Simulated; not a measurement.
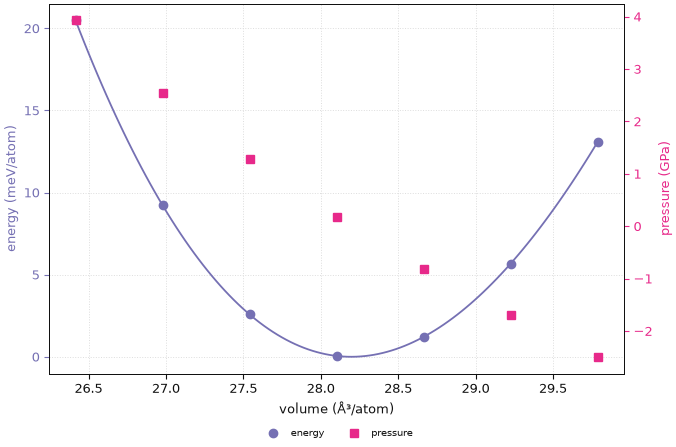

Energy and pressure against volume for CdSe, space group P6_3mc (No. 186).

A third-order Birch–Murnaghan fit gives V0 = 28.20 Å³/atom, B0 = 51.7 GPa and B′ = 4.6. The energy is 20.49 meV/atom at volume 26.42 Å³/atom and 13.09 meV/atom at 29.79 Å³/atom; the lowest computed point is at volume 28.10 Å³/atom (0.06 meV/atom), and no other minimum shows. The pressure falls from 3.93 GPa at volume 26.42 Å³/atom to −2.49 GPa at 29.79 Å³/atom, and changes sign near 28.20 Å³/atom.

Calculation: all-electron LAPW DFT, no spin polarisation; energies at scaled volumes of the given cell, shape and fractions fixed, counted from the fit's minimum, third-order Birch-Murnaghan fit. Level: PBEsol.

| setting | value |
| --- | --- |
| k mesh | 7×7×4 |
| occupations | Fermi–Dirac |
| smearing width | 0.05 eV |
| potentials | all electron LAPW, scalar relativistic |
| program settings | basis error eV/atom 0.002 |

Cell as given: a = 4.300 Å, b = 4.300 Å, c = 7.020 Å, α = 90.00°, β = 90.00°, γ = 120.00°; 4 atoms.

Limits of the calculation: the atomic fractions, and in a volume scan the shape, are frozen while scaling, which makes layered, chain and framework solids too stiff.

Timing: the PBEsol equation of state behind this (4 atoms in its input) took 4.3 min of wall time on 2 threads of AMD EPYC 7R43 (Zen 3). The host was shared with other jobs. The program was a development build.
